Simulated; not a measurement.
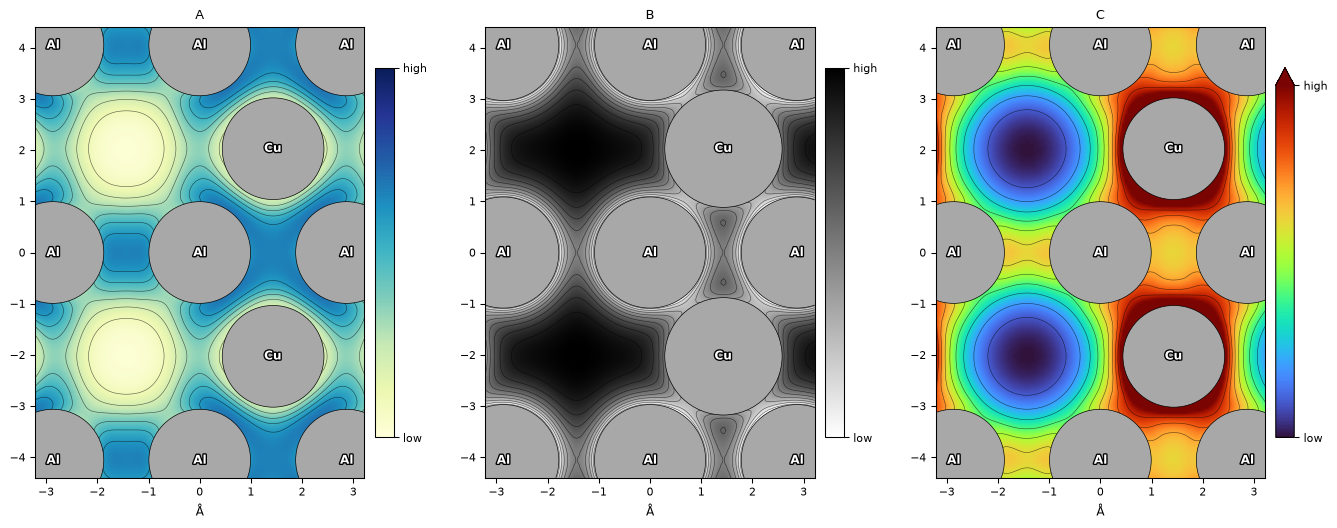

Al₂Cu: 3 fields on the (110) plane of the conventional cell, with unlabelled colour scales. Grey discs cover the atomic cores.

Space group Fm-3m (the run itself found I4/mmm); a cell that goes back to a database of computed crystals (as listed there, or changed since), not necessarily the ambient phase; computed without spin polarisation.

All numbers below come from DFT r2SCAN, scalar-relativistic, plane waves, PAW.

Match the panels to the quantities (electron localisation function, electrostatic potential energy of an electron and valence pseudo-density).

Panel A: electron localisation function. Panel B: electrostatic potential energy of an electron (low next to the atoms, rising into the space between them). Panel C: valence pseudo-density. From the grid: Al–Cu (2.48 Å): ρ is about 0.32 e/Å³ halfway; the ELF peaks at about 0.70 between the atoms.

Timing: a run of the r2SCAN single point behind this (3 atoms in its input) took 30 s (wall time) on one thread of Intel Xeon at 2.7 GHz, with a peak memory of 0.69 GiB. The host was shared, and the program was a development build.
